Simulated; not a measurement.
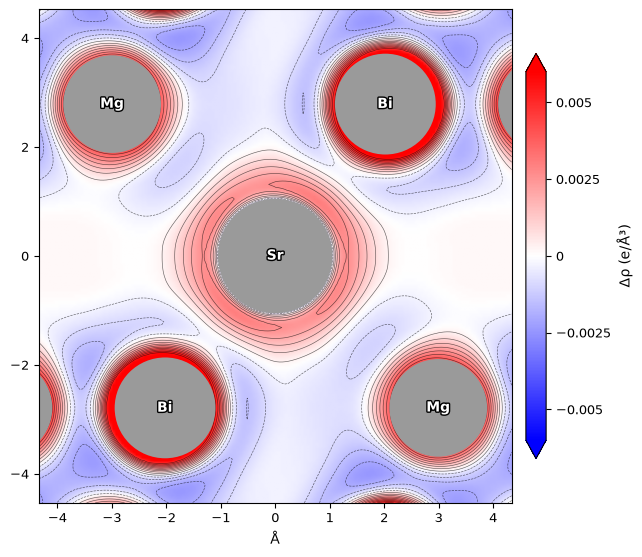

SrMg2Bi2: difference of two self-consistent densities at the same geometry, ρ(LDA) − ρ(PBE), on the (110) plane of the conventional cell. Grey discs cover the cores, where the PAW densities can't be compared. Cores are masked to 1.0 Å (Sr), 0.9 Å (Mg) and 0.9 Å (Bi).

Space group P-3m1. Spin-orbit coupling, left out here, splits and shifts the levels of such heavy elements, by tenths of an eV up to several eV. The cell comes from a database of computed structures, not from a measurement.

Both runs: unnamed code, scalar-relativistic, plane waves and PAW, same cutoff, k-points and PAW files (made with PBE).

Question: What differs between the two levels of theory?

Answer: Against PBE, and outside the masked cores, the largest gain lies at the edge of the masked core of Bi, and the largest loss, 0.002 e/Å³, lies 1.6 Å from a bismuth nucleus and 1.7 Å from a magnesium one. Bader charges are Sr +1.35, Mg +1.42 and Bi −2.10 e with PBE and Sr +1.31, Mg +1.37 and Bi −2.02 e with LDA. At this volume the pressure is 1 GPa with PBE and −2 GPa with LDA. The gap on the mesh is 0.48 eV with PBE and 0.38 eV with LDA.

Of two timed runs behind this (inputs of 5 atoms), the shorter took 35 s of wall time and the longer 40 s, on 2 threads of Arm Neoverse N1. Launch command: `dft run input.yaml --threads 2 --pin off --max-ram 4096MiB --backend cpu --events-out ev --progress --plain --runs-dir out`. The hosts were shared, so the times are rough. The program was a development build.
